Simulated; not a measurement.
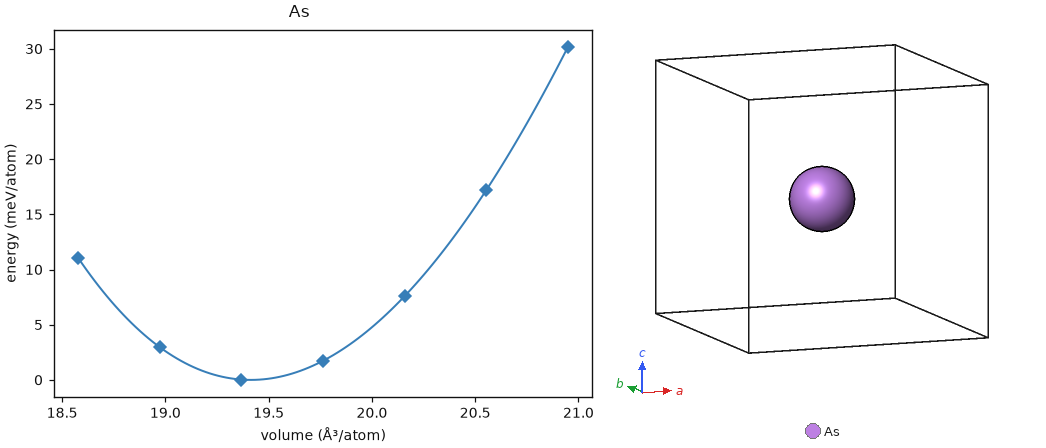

The figure shows the energy against volume for As, space group Pm-3m (No. 221). The conventional cell is drawn beside the plot.

The given structure:
```xyz
1
Lattice="2.7037 0.0000 0.0000 0.0000 2.7037 0.0000 0.0000 0.0000 2.7037" Properties=species:S:1:pos:R:3 pbc="T T T"
As    1.3518    1.3518    1.3518
```

Method: plane-wave DFT, no spin polarisation; energies at scaled volumes of the given cell, shape and fractions fixed, counted from the fit's minimum, third-order Birch-Murnaghan fit. Level: PBEsol.

k mesh 10×10×10; occupations Fermi–Dirac; smearing width 0.05 eV; potentials built-in PAW; wave cutoff 420 eV; density cutoff 1680 eV.

This calculation gives: equilibrium volume 19.41 Å³/atom and bulk modulus 91.0 GPa.

Now the level changes from PBEsol to r2SCAN. The second calculation uses wave cutoff 500.0 eV. How do these quantities change?

The equilibrium volume rises from 19.41 to 19.73 Å³/atom (+1.6 %) and the bulk modulus hardly changes (91.0 and 89.8 GPa).

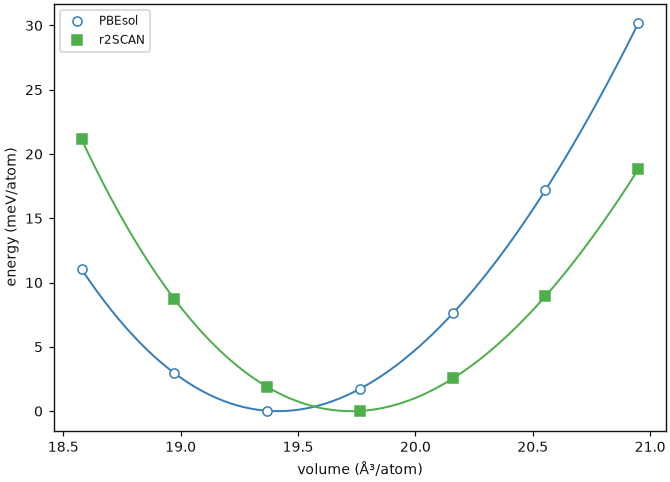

The two results together.

V0 and the bulk modulus come from third-order Birch–Murnaghan fits.

Wall time of the runs: PBEsol single point (7 runs), 3.1 to 7.3 s each; r2SCAN single point (7 runs), 5.8 to 7.3 s each; PBEsol equation of state, 31 s; r2SCAN equation of state, 48 s. They ran on 2 threads of Intel Xeon at 2.5 GHz (Skylake/Cascade Lake). Each time covers all that its run computed. The hosts were shared, so the times are rough. The program was a development build.
